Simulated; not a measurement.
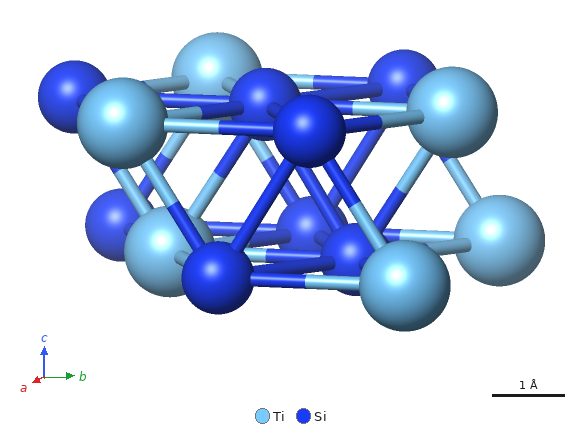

A slab of composition TiSi2, before the constrained relaxation. A ball-and-stick model of the atoms within 4.2 Å of the atom that moves most (axes of the 2 × 2 repeat of the cell, outlined in the plane, without the vacuum), seen slightly off an axis.

3 atoms are held fixed.

These are results of DFT PBE+D3(BJ), scalar-relativistic, plane waves, PAW; settings changed, not measurements.

Input
```yaml
crystal:
  lattice:
    - [4.7035829134, 0.0, 0.0]
    - [-2.3206826702, 4.0912252649, 0.0]
    - [0.0, 0.0, 21.230730558]
  atoms:
    - { symbol: Ti, position: [0.0, 0.0, 0.4003630481] }
    - { symbol: Si, position: [0.3365450033, 0.6634549967, 0.4003630481] }
    - { symbol: Si, position: [0.6634549967, 0.3365450033, 0.4003630481] }
    - { symbol: Ti, position: [0.0, 0.5, 0.5] }
    - { symbol: Si, position: [0.6634549967, 0.8365450033, 0.5] }
    - { symbol: Si, position: [0.3365450033, 0.1634549967, 0.5] }
    - { symbol: Ti, position: [0.5, 0.5, 0.5996369519] }
    - { symbol: Si, position: [0.8365450033, 0.1634549967, 0.5996369519] }
    - { symbol: Si, position: [0.1634549967, 0.8365450033, 0.5996369519] }
basis:
  ecutwfc: 420
kpoints:
  mp_grid: { grid: [7, 7, 1] }
hamiltonian:
  xc: pbe
  dispersion: d3bj
scf:
  occupations: { method: cold, width: 0.01 }
output:
  forces: true
  eigenvalues: true
relax:
  adjacent_minimum: "off"
  f_tol: 0.03
  max_steps: 70
  constraints: [{ sites: [0, 1, 2] }]
efield:
  axis: 3
  dipole_correction: true
  ramp_width: 0.04
```

Launched with:
```bash
dft run input.yaml --threads 2 --pin off --max-ram 5120MiB --backend cpu --events-out ev --progress --plain --runs-dir out
```

Question: Where does the constrained relaxation end?

Answer: Over 4 geometry steps the energy falls by 56.6 meV per cell of the calculation. Largest force component left free by the constraints: 0.44 eV/Å at the start, 0.017 eV/Å at the end. The largest moves, 0.093 Å, are those of Ti7, Si8 and Si9. Si9 goes at 28° to the normal (+c side). Largest moves by element: Si 0.093 Å, Ti 0.092 Å. The cell doesn't change. Near-neighbour distances that change, for instance: Si8–Si9 2.754 → 2.842 Å, Si5–Si6 2.657 → 2.606 Å, Si5–Ti7 2.524 → 2.574 Å, Ti7–Si8 2.715 → 2.671 Å.

Step by step:

| step | E − E(0), meV/atom | largest force component, eV/Å |
| --- | --- | --- |
| 0 | 0.00 | 0.4427 |
| 1 | -5.47 | 0.1311 |
| 2 | -6.10 | 0.0441 |
| 3 | -6.23 | 0.0347 |
| 4 | -6.29 | 0.0166 |

After the run, drawn alike:

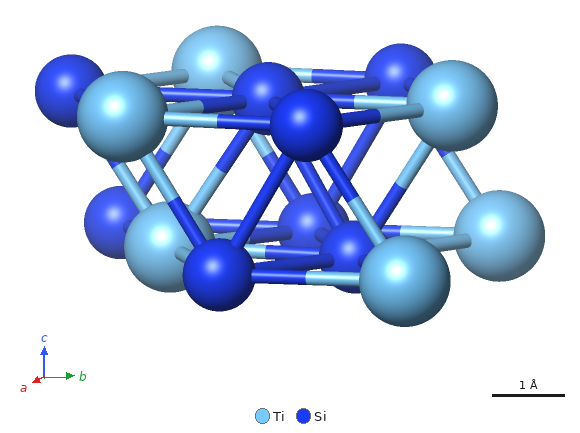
